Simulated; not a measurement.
```cif
data_structure
_symmetry_space_group_name_H-M 'P 1'
_symmetry_Int_Tables_number 1
_cell_length_a 4.4517
_cell_length_b 4.4517
_cell_length_c 6.2551
_cell_angle_alpha 90.000
_cell_angle_beta 90.000
_cell_angle_gamma 90.000
_cell_volume 123.96
loop_
_atom_site_label
_atom_site_type_symbol
_atom_site_fract_x
_atom_site_fract_y
_atom_site_fract_z
_atom_site_occupancy
Cd1 Cd 0.50000 0.00000 0.76819 1
Cd2 Cd 0.00000 0.50000 0.23181 1
Te1 Te 0.00000 0.00000 0.50000 1
Se1 Se 0.50000 0.50000 0.00000 1
```

Space group P-4m2; a structure from a database of computed crystals, not necessarily the ambient phase; changed on purpose from its base cell (volume × 0.97, shape and atoms relaxed).

Method: DFT r2SCAN, scalar-relativistic, plane waves, PAW.

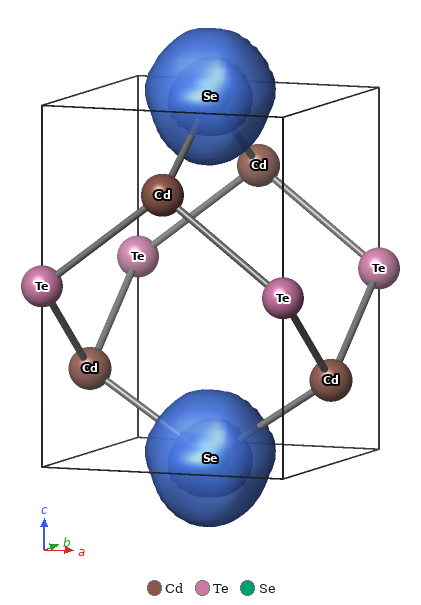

Cd2TeSe. Isosurface of the electron localisation function at 0.75 (blue), seen slightly off an axis. Core shells and regions of very low density are left out. Sticks mark near contacts.

Identify the bonds, lone pairs and shells in this picture.

The surface consists of one region wrapped around Se (its valence shell), counted in one cell of 4 atoms. Regions shared between cells count once. Profiles from the grid: Cd–Se (2.66 Å): the ELF is about 0.40 at the midpoint. Cd–Te (2.79 Å): the ELF is about 0.50 at the midpoint and 0.15 at its lowest between the atoms.

Cost: the r2SCAN fixed-volume relaxation behind this (4 atoms in its input) took 5.4 min (wall time) on one thread of Arm Neoverse N1, with a peak memory of 0.75 GiB. Launch command: `dft run input.yaml --threads 1 --pin off --max-ram 2560MiB --backend cpu --events-out ev --progress --plain --runs-dir out`. The host was shared, so the time is rough. The program was a development build.
